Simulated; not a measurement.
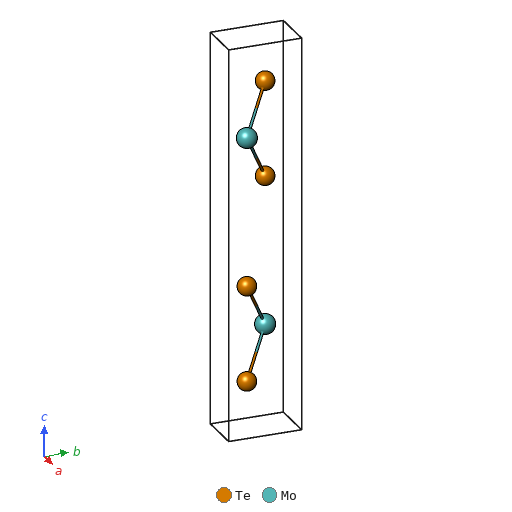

System: Te₂Mo, space group P6_3/mmc (No. 194). The picture shows the conventional cell.

The given structure:
```
CELL_PARAMETERS angstrom
3.56355 0.00000 0.00000
-1.78177 3.08612 0.00000
0.00000 0.00000 14.72622
ATOMIC_POSITIONS crystal
Te 0.33333 0.66667 0.62848
Te 0.66667 0.33333 0.12848
Te 0.33333 0.66667 0.87152
Te 0.66667 0.33333 0.37152
Mo 0.33333 0.66667 0.25000
Mo 0.66667 0.33333 0.75000
```

Method: third-order Birch-Murnaghan fit to density functional energies at scaled volumes of the given relaxed cell, shape and atoms relaxed at each volume (as far as symmetry leaves them free); energies count from the fitted minimum; plane waves with PAW datasets, Γ-centred k mesh. Level: r2SCAN, no spin polarisation.

```csv
setting,value
wave cutoff,500 eV
k mesh,12×12×2
occupations,Gaussian
smearing width,0.02 eV
```

Predict the energy above the minimum against volume. The volume takes the values 25.372, 26.182, 26.992, 27.802, 28.612 Å³/atom.

A third-order Birch–Murnaghan fit gives V0 = 27.01 Å³/atom, B0 = 17.2 GPa. The energy above the minimum is 7.7 meV/atom at volume 25.372 Å³/atom and 3.4 meV/atom at 28.612 Å³/atom; the lowest computed point is at volume 26.992 Å³/atom (0.0 meV/atom).

```json
{"volume (Å³/atom)": "25.372", "energy above the minimum (meV/atom)": "7.7"}
{"volume (Å³/atom)": "26.182", "energy above the minimum (meV/atom)": "1.7"}
{"volume (Å³/atom)": "26.992", "energy above the minimum (meV/atom)": "0.0"}
{"volume (Å³/atom)": "27.802", "energy above the minimum (meV/atom)": "1.0"}
{"volume (Å³/atom)": "28.612", "energy above the minimum (meV/atom)": "3.4"}
```

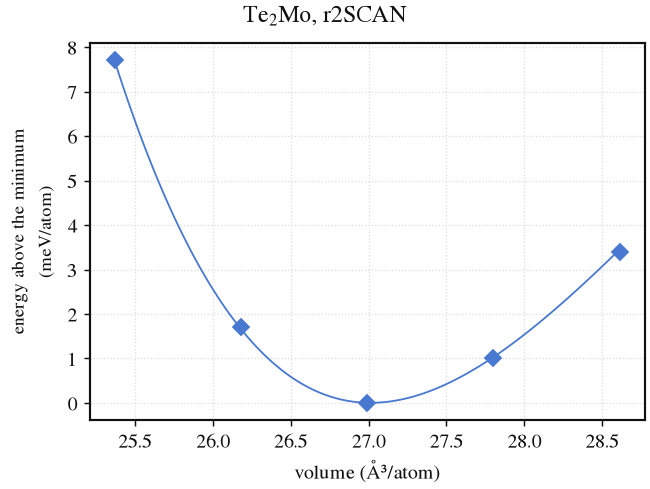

Caveats: pressure derivative unusual.

Wall time of the runs with 6 atoms in the input, where recorded: r2SCAN cell relaxation, 23 s; r2SCAN fixed-volume relaxation (4 runs), 63 to 71 s each. They ran on 2 threads of Intel Xeon Platinum 8488C (Sapphire Rapids). Launch command: `dft run input.yaml --threads 2 --pin off --max-ram 5120MiB --backend cpu --events-out ev --progress --plain --runs-dir out`. This isn't a like-for-like benchmark. The hosts were shared, and the program was a development build.
